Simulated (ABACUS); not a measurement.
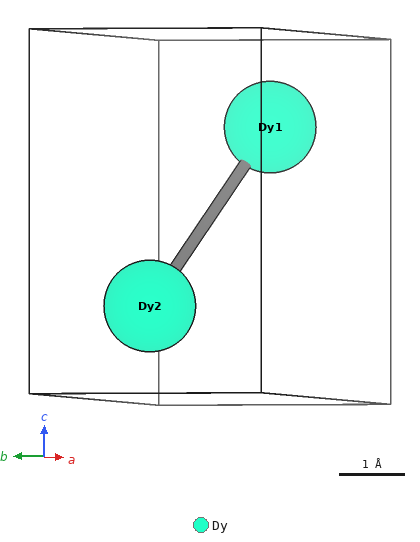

**Figure 1.** The structure (ball-and-stick view of the cell of the calculation, seen at an oblique angle; atoms are numbered from 1 in the order of the input).

Dy: band-structure run

The run: band-structure run of Dy (P6₃/mmc, 2 atoms in the cell). Method and program: Kohn-Sham DFT of a periodic cell, HCTH407, PseudoDojo NC SR 0.4.1 PBE standard, lanthanides 3+ (f in core), no spin polarisation (ABACUS 3.10.1).

The structure derives from an entry of the Crystallography Open Database. It belongs to a series of runs on one base structure; here: bands on the converged density.

**What the program printed**
```
ABACUS v3.10.1

               Atomic-orbital Based Ab-initio Computation at UStc

 ------------------------------------------------------------------------------------

 READING GENERAL INFORMATION
                           global_out_dir = OUT.Dy/
                           global_in_card = INPUT
                               pseudo_dir = ./
                              orbital_dir =
                                    DSIZE = 4
                                    GSIZE = 1

 READING UNITCELL INFORMATION
                                    ntype = 1
                  lattice constant (Bohr) = 1.88973
              lattice constant (Angstrom) = 1

 READING ATOM TYPE 1
                               atom label = Dy
                      L=0, number of zeta = 1
                      L=1, number of zeta = 1
                      L=2, number of zeta = 1
             number of atom for this type = 2

                        TOTAL ATOM NUMBER = 2
DIRECT COORDINATES
    atom                   x                   y                   z     mag                  vx                  vy                  vz
taud_Dy1            0.6666666667        0.3333333333        0.7500000000  0.0000        0.0000000000        0.0000000000        0.0000000000
taud_Dy2            0.3333333333        0.6666666667        0.2500000000  0.0000        0.0000000000        0.0000000000        0.0000000000

                          Volume (Bohr^3) = 425.446
                             Volume (A^3) = 63.0446

 Lattice vectors: (Cartesian coordinate: in unit of a_0)
              +3.5903                  +0                  +0
             -1.79515            +3.10929                  +0
                   +0                  +0             +5.6475
 Reciprocal vectors: (Cartesian coordinate: in unit of 2 pi/a_0)
            +0.278528           +0.160808                  -0
                   -0           +0.321617                  -0
                   +0                  -0           +0.177069
 The esolver type has been set to : ksdft_pw

                PAO radial cut off (Bohr) = 10

 Read in pseudopotential file is Dy.upf
                     pseudopotential type = NC
          exchange-correlation functional = PBE
                 nonlocal core correction = 1
                        valence electrons = 11
                                     lmax = 3
                           number of zeta = 4
                     number of projectors = 7
                           L of projector = 0
                           L of projector = 0
                           L of projector = 1
                           L of projector = 1
                           L of projector = 2
                           L of projector = 2
                           L of projector = 3
 XC functional updated to : GGA_XC_HCTH_407
          exchange-correlation functional = GGA_XC_HCTH_407
     initial pseudo atomic orbital number = 20

 SETUP THE ELECTRONS NUMBER
            electron number of element Dy = 11
      total electron number of element Dy = 22
            AUTOSET number of electrons:  = 22
                           occupied bands = 11
                                   NBANDS = 21
                                   NLOCAL = 18

 SETUP THE PLANE WAVE BASIS
 energy cutoff for charge/potential (unit:Ry) = 188
            fft grid for charge/potential = [ 30, 30, 48 ]
                        fft grid division = [ 1, 1, 1 ]
        big fft grid for charge/potential = [ 30, 30, 48 ]
                                     nbxx = 43200
                                     nrxx = 43200

 SETUP PLANE WAVES FOR CHARGE/POTENTIAL
                    number of plane waves = 18581
                         number of sticks = 595

 PARALLEL PW FOR CHARGE/POTENTIAL
     PROC   COLUMNS(POT)             PW
        1            595          18581
 --------------- sum -------------------
        1            595          18581
                            number of |g| = 945
                                  max |g| = 16.9998
                                  min |g| = 0

----------- Double Check Mixing Parameters Begin ------------
mixing_type: broyden
mixing_beta: 0.7
mixing_gg0: 1
mixing_gg0_min: 0.1
mixing_ndim: 8
----------- Double Check Mixing Parameters End ------------

 SETUP K-POINTS
                                    nspin = 1
                                   nkstot = 93
K-POINTS DIRECT COORDINATES
 KPOINTS    DIRECT_X    DIRECT_Y    DIRECT_Z  WEIGHT
       1  0.00000000  0.00000000  0.00000000  1.0000
       2  0.05000000  0.00000000  0.00000000  1.0000
       3  0.10000000  0.00000000  0.00000000  1.0000
       4  0.15000000  0.00000000  0.00000000  1.0000
       5  0.20000000  0.00000000  0.00000000  1.0000
       6  0.25000000  0.00000000  0.00000000  1.0000
       7  0.30000000  0.00000000  0.00000000  1.0000
       8  0.35000000  0.00000000  0.00000000  1.0000
       9  0.40000000  0.00000000  0.00000000  1.0000
      10  0.45000000  0.00000000  0.00000000  1.0000
      11  0.50000000  0.00000000  0.00000000  1.0000
      12  0.48333333  0.03333333  0.00000000  1.0000
      13  0.46666667  0.06666667  0.00000000  1.0000
      14  0.45000000  0.10000000  0.00000000  1.0000
      15  0.43333333  0.13333333  0.00000000  1.0000
      16  0.41666666  0.16666666  0.00000000  1.0000
      17  0.40000000  0.20000000  0.00000000  1.0000
      18  0.38333333  0.23333333  0.00000000  1.0000
      19  0.36666666  0.26666666  0.00000000  1.0000
      20  0.35000000  0.30000000  0.00000000  1.0000
      21  0.33333333  0.33333333  0.00000000  1.0000
      22  0.30000000  0.30000000  0.00000000  1.0000
      23  0.26666666  0.26666666  0.00000000  1.0000
      24  0.23333333  0.23333333  0.00000000  1.0000
      25  0.20000000  0.20000000  0.00000000  1.0000
      26  0.16666666  0.16666666  0.00000000  1.0000
      27  0.13333333  0.13333333  0.00000000  1.0000
      28  0.10000000  0.10000000  0.00000000  1.0000
      29  0.06666667  0.06666667  0.00000000  1.0000
      30  0.03333333  0.03333333  0.00000000  1.0000
[... 63 further k points ...]

           k-point number in this process = 24
       minimum distributed K point number = 23

[... K-POINTS CARTESIAN COORDINATES: 24 rows ...]

[... K-POINTS DIRECT COORDINATES: 24 rows ...]

 SETUP PLANE WAVES FOR WAVE FUNCTIONS
     energy cutoff for wavefunc (unit:Ry) = 47
              fft grid for wave functions = [ 30, 30, 48 ]
                    number of plane waves = 2941
                         number of sticks = 169

 PARALLEL PW FOR WAVE FUNCTIONS
     PROC   COLUMNS(POT)             PW
        1            169           2941
 --------------- sum -------------------
        1            169           2941

 SETUP NONLOCAL PSEUDOPOTENTIALS IN PLANE WAVE BASIS
 Dy non-local projectors:
 projector 1 L=0
 projector 2 L=0
 projector 3 L=1
 projector 4 L=1
 projector 5 L=2
 projector 6 L=2
 projector 7 L=3
      TOTAL NUMBER OF NONLOCAL PROJECTORS = 50

 Init Non-Local PseudoPotential table :
 Init Non-Local-Pseudopotential done.

                                     npwx = 2337

 Make real space PAO into reciprocal space.
       max mesh points in Pseudopotential = 1001
     dq(describe PAO in reciprocal space) = 0.01
                                    max q = 827

 number of pseudo atomic orbitals for Dy is 4
WARNING: norm of atomic wavefunction # 3 of atomic type Dy is 0.999373, renormalized
WARNING: norm of atomic wavefunction # 4 of atomic type Dy is 0.999281, renormalized

 -------------------------------------------
 NONSELF-CONSISTENT
 -------------------------------------------
                                 init_chg = file
 try to read charge from file
 Read in the charge density: OUT.Dy//Dy-CHARGE-DENSITY.restart

 PW ALGORITHM --------------- ION=   1  ELEC=   1--------------------------------
 k(1/93) Iter steps (avg)=9 threshold=1e-07
 k(2/93) Iter steps (avg)=11 threshold=1e-07
 k(3/93) Iter steps (avg)=11 threshold=1e-07
 k(4/93) Iter steps (avg)=10 threshold=1e-07
 k(5/93) Iter steps (avg)=9 threshold=1e-07
 k(6/93) Iter steps (avg)=10 threshold=1e-07
 k(7/93) Iter steps (avg)=10 threshold=1e-07
 k(8/93) Iter steps (avg)=12 threshold=1e-07
 k(9/93) Iter steps (avg)=8 threshold=1e-07
 k(10/93) Iter steps (avg)=9 threshold=1e-07
 k(11/93) Iter steps (avg)=9 threshold=1e-07
 k(12/93) Iter steps (avg)=9 threshold=1e-07
 k(13/93) Iter steps (avg)=15 threshold=1e-07
 k(14/93) Iter steps (avg)=10 threshold=1e-07
 k(15/93) Iter steps (avg)=9 threshold=1e-07
 k(16/93) Iter steps (avg)=8 threshold=1e-07
 k(17/93) Iter steps (avg)=9 threshold=1e-07
 k(18/93) Iter steps (avg)=8 threshold=1e-07
 k(19/93) Iter steps (avg)=9 threshold=1e-07
 k(20/93) Iter steps (avg)=8 threshold=1e-07
 k(21/93) Iter steps (avg)=8 threshold=1e-07
 k(22/93) Iter steps (avg)=8 threshold=1e-07
 k(23/93) Iter steps (avg)=8 threshold=1e-07
 k(24/93) Iter steps (avg)=10 threshold=1e-07
[... levels at 24 k points of this process ...]

 Density error is 0.00000000000
                          Error Threshold = 1.00000000000e-07
----------------------------------------------------------
     Energy           Rydberg                 eV
----------------------------------------------------------
 E_KohnSham     -175.1439683046      -2382.9559392741
 E_KS(sigma->0) -175.1430843902      -2382.9439130012
 E_Harris       -175.1439683046      -2382.9559392741
 E_band         -19.3154631139       -262.8003578581
 E_one_elec     -36.9068643368       -502.1436502935
 E_Hartree      24.1551767929        328.6480405806
 E_xc           -45.3299997780       -616.7462873194
 E_Ewald        -117.0605131538      -1592.6899896959
 E_entropy(-TS) -0.0017678289        -0.0240525459
 E_descf        0.0000000000         0.0000000000
 E_exx          0.0000000000         0.0000000000
 E_Fermi        0.7452558920         10.1397265990
----------------------------------------------------------

 charge density convergence is achieved
 final etot is -2382.9559393 eV
 EFERMI = 10.139726599 eV

 STATE ENERGY(eV) AND OCCUPATIONS    NSPIN == 1
 1/24 kpoint (Cartesian) = 0.0000 0.0000 0.0000 (2333 pws)
       1       -37.9787      0.0215054
       2       -37.9187      0.0215054
       3       -13.9494      0.0215054
       4       -13.3995      0.0215054
       5       -13.3995      0.0215054
       6       -13.2978      0.0215054
       7       -13.2978      0.0215054
       8       -13.2684      0.0215054
       9        4.93571      0.0215054
      10        7.93405      0.0215054
      11        11.0831    1.37465e-10
      12        11.9699    2.72682e-18
      13        11.9699    2.72682e-18
      14        12.2867    4.83028e-21
      15        12.6779    1.93241e-24
      16        12.6779    1.93241e-24
      17        13.2258    3.36925e-29
      18        13.2258    3.36925e-29
      19        15.4297    2.42561e-48
      20        15.4297    2.42561e-48
      21        18.2052    1.89290e-72

 2/24 kpoint (Cartesian) = 0.013926 0.0080404 0.0000 (2327 pws)
       1       -37.9776      0.0215054
       2       -37.9183      0.0215054
       3       -13.9443      0.0215054
       4       -13.4102      0.0215054
       5       -13.4032      0.0215054
       6       -13.3091      0.0215054
       7       -13.2992      0.0215054
       8       -13.2708      0.0215054
       9        4.99493      0.0215054
      10        7.99270      0.0215054
      11        11.0187    4.98736e-10
      12        11.7673    1.56749e-16
      13        12.0270    8.70698e-19
      14        12.4433    2.10844e-22
      15        12.6032    8.61294e-24
      16        12.7324    6.49806e-25
      17        13.1313    2.22792e-28
      18        13.1616    1.21539e-28
      19        15.4843    8.13388e-49
      20        15.5823    1.14621e-49
      21        18.2494    7.80492e-73

 3/24 kpoint (Cartesian) = 0.027853 0.016081 0.0000 (2337 pws)
       1       -37.9746      0.0215054
       2       -37.9173      0.0215054
       3       -13.9293      0.0215054
       4       -13.4411      0.0215054
       5       -13.4136      0.0215054
       6       -13.3415      0.0215054
       7       -13.3033      0.0215054
       8       -13.2779      0.0215054
       9        5.16964      0.0215054
      10        8.16274      0.0215054
      11        10.8381    1.84750e-08
      12        11.4204    1.61575e-13
      13        12.1972    2.89374e-20
      14        12.3856    6.68502e-22
      15        12.6957    1.35506e-24
      16        12.8945    2.54261e-26
      17        12.9094    1.88564e-26
      18        12.9930    3.54534e-27
      19        15.6239    4.98012e-50
      20        15.9723    4.69368e-53
      21        18.3379    1.33171e-73

 4/24 kpoint (Cartesian) = 0.041779 0.024121 0.0000 (2319 pws)
       1       -37.9698      0.0215054
       2       -37.9156      0.0215054
       3       -13.9050      0.0215054
       4       -13.4893      0.0215054
       5       -13.4294      0.0215054
       6       -13.3911      0.0215054
       7       -13.3100      0.0215054
       8       -13.2898      0.0215054
       9        5.45096      0.0215054
      10        8.42408      0.0215054
      11        10.5746    3.58918e-06
      12        11.0436    3.03078e-10
      13        12.1082    1.71595e-19
      14        12.4775    1.06397e-22
      15        12.6493    3.42306e-24
      16        12.7670    3.25147e-25
      17        12.9646    6.24580e-27
      18        13.1596    1.26586e-28
      19        15.8008    1.44836e-51
      20        16.4932    1.40274e-57
      21        18.3769    6.10297e-74

 5/24 kpoint (Cartesian) = 0.055706 0.032162 0.0000 (2315 pws)
       1       -37.9637      0.0215054
       2       -37.9138      0.0215054
       3       -13.8728      0.0215054
       4       -13.5501      0.0215054
       5       -13.4521      0.0215054
       6       -13.4488      0.0215054
       7       -13.3189      0.0215054
       8       -13.3064      0.0215054
       9        5.82401      0.0215054
      10        8.73301      0.0215054
      11        10.2688     0.00151243
      12        10.6890    3.64069e-07
      13        11.8287    4.59065e-17
      14        12.3975    5.26791e-22
      15        12.5240    4.19751e-23
      16        12.8625    4.81604e-26
      17        13.2777    1.19276e-29
      18        13.5196    9.43985e-32
      19        15.9758    4.37560e-53
      20        17.0748    1.24504e-62
      21        18.3020    2.73112e-73

 6/24 kpoint (Cartesian) = 0.069632 0.040202 0.0000 (2325 pws)
       1       -37.9566      0.0215054
       2       -37.9119      0.0215054
       3       -13.8343      0.0215054
       4       -13.6177      0.0215054
       5       -13.5179      0.0215054
       6       -13.4697      0.0215054
       7       -13.3293      0.0215054
       8       -13.3276      0.0215054
       9        6.26762      0.0215054
      10        9.00278      0.0215054
      11        9.95788      0.0209536
      12        10.4135    8.97373e-05
      13        11.6240    2.75596e-15
      14        12.1726    4.73112e-20
      15        12.2906    4.46901e-21
      16        13.3442    3.15472e-30
      17        13.6465    7.46882e-33
      18        13.9614    1.37359e-35
      19        16.1265    2.14785e-54
      20        17.6715    8.17340e-68
      21        18.1168    1.10898e-71

[... levels at 18 further k points ...]

 --------------------------------------------
 !FINAL_ETOT_IS -2382.955939274143 eV
 --------------------------------------------

 Output bands in file: OUT.Dy/BANDS_1.dat
```

**Standard output**
```
ABACUS
v3.10.1

               Atomic-orbital Based Ab-initio Computation at UStc

 dft_functional readin is: GGA_XC_HCTH_407
 dft_functional in pseudopot file is: PBE
 Please make sure this is what you need
 UNIFORM GRID DIM        : 30 * 30 * 48
 UNIFORM GRID DIM(BIG)   : 30 * 30 * 48
func,idGGA_XC_HCTH_407 164
 ---------------------------------------------------------
 ---------------------------------------------------------
 SPIN    KPOINTS         PROCESSORS  THREADS
 1       93              4           4
 ---------------------------------------------------------
 Use plane wave basis
 ---------------------------------------------------------
 ELEMENT NATOM       XC
 Dy      2
 ---------------------------------------------------------
 Initial plane wave basis and FFT box
 ---------------------------------------------------------
 -------------------------------------------
 NONSELF-CONSISTENT :
 -------------------------------------------
 START CHARGE      : file
 ITER       ETOT/eV          EDIFF/eV         DRHO     TIME/s
 DA1     -2.38295594e+03   0.00000000e+00   0.0000e+00   4.63
```

The run was set up as follows.

**The input**
```
INPUT_PARAMETERS
suffix              Dy
calculation         nscf
basis_type          pw
pseudo_dir          ./
symmetry            -1
dft_functional      GGA_XC_HCTH_407
ecutwfc             47.0
pseudo_rcut         10
nspin               1
nbands              21
ks_solver           dav
smearing_method     fd
smearing_sigma      0.00367493
scf_thr             1e-08
scf_nmax            100
mixing_type         broyden
mixing_beta         0.7
init_chg            file
pw_diag_thr         1e-07
out_band            1
kpar                4
```

**File STRU**
```
ATOMIC_SPECIES
Dy 162.5000 Dy.upf

LATTICE_CONSTANT
1.8897261246

LATTICE_VECTORS
3.5903000000 0.0000000000 0.0000000000
-1.7951500000 3.1092910072 0.0000000000
0.0000000000 0.0000000000 5.6475000000

ATOMIC_POSITIONS
Direct

Dy
0.0
2
0.6666666667 0.3333333333 0.7500000000 1 1 1
0.3333333333 0.6666666667 0.2500000000 1 1 1
```

**File KPT**
```
K_POINTS
12
Line
0.00000000 0.00000000 0.00000000 10 // G
0.50000000 0.00000000 0.00000000 10 // M
0.33333333 0.33333333 0.00000000 10 // K
0.00000000 0.00000000 0.00000000 10 // G
0.00000000 0.00000000 0.50000000 10 // A
0.50000000 0.00000000 0.50000000 10 // L
0.33333333 0.33333333 0.50000000 10 // H
0.00000000 0.00000000 0.50000000 1 // A
0.50000000 0.00000000 0.50000000 10 // L
0.50000000 0.00000000 0.00000000 1 // M
0.33333333 0.33333333 0.00000000 10 // K
0.33333333 0.33333333 0.50000000 1 // H
```

Command:
```bash
OMP_NUM_THREADS=1 mpirun -np 4 abacus > log
```

**Key numbers**

```tsv
quantity	value
outcome	converged
space group (tolerance 0.01 Å)	P6₃/mmc (194)
electrons treated	22
Fermi energy of the self-consistent step	10.095 eV
hardware	4 threads of Intel Xeon @ 2.90GHz (Ice Lake), 16 GiB of memory available, shared host
wall time	5 s (CPU time 20 s)
peak memory	0.36 GiB
```

**Notes**

Points of doubt noted for this run: f electrons in core.
